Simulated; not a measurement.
InTe (space group Fm-3m, No. 225). Coordinates: a calculation's input that goes back to an entry of the Crystallography Open Database (an earlier step may have relaxed or displaced it).

```cif
data_structure
_symmetry_space_group_name_H-M 'Fm-3m'
_symmetry_Int_Tables_number 225
_cell_length_a 5.7700
_cell_length_b 5.7700
_cell_length_c 5.7700
_cell_angle_alpha 90.000
_cell_angle_beta 90.000
_cell_angle_gamma 90.000
_cell_volume 192.10
loop_
_atom_site_label
_atom_site_type_symbol
_atom_site_symmetry_multiplicity
_atom_site_Wyckoff_symbol
_atom_site_fract_x
_atom_site_fract_y
_atom_site_fract_z
_atom_site_occupancy
In1 In 4 a 0.00000 0.00000 0.00000 1
Te1 Te 4 b 0.50000 0.00000 0.00000 1
```

Describe the stacking along [111], with columns A (0, 0), B (1/3, 2/3), C (2/3, 1/3) of the hexagonal mesh spanned by (a − b)/2 and (b − c)/2.

In(A) – Te(C) – In(B) – Te(A) – In(C) – Te(B) (six layers in 9.99 Å).

Te layers alone: CAB, the cubic close-packed type.

In: three octahedral sites in each hexagonal cell.

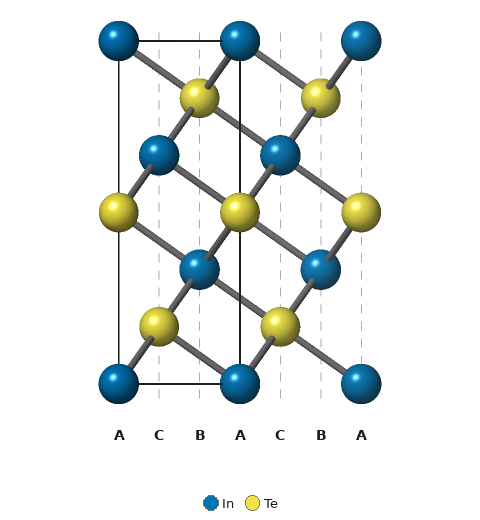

The picture looks along a close-packed row of the hexagonal mesh; [111] points upwards. The dashed lines mark the three columns A (0, 0), B (1/3, 2/3) and C (2/3, 1/3). The box is the hexagonal cell of the face-centred cubic lattice. The sequence starts with the first layer at or above the cell's origin.

The LDA single point behind this (2 atoms in its input) took 6.7 s of wall time on one thread (processor not recorded). The program was a development build.
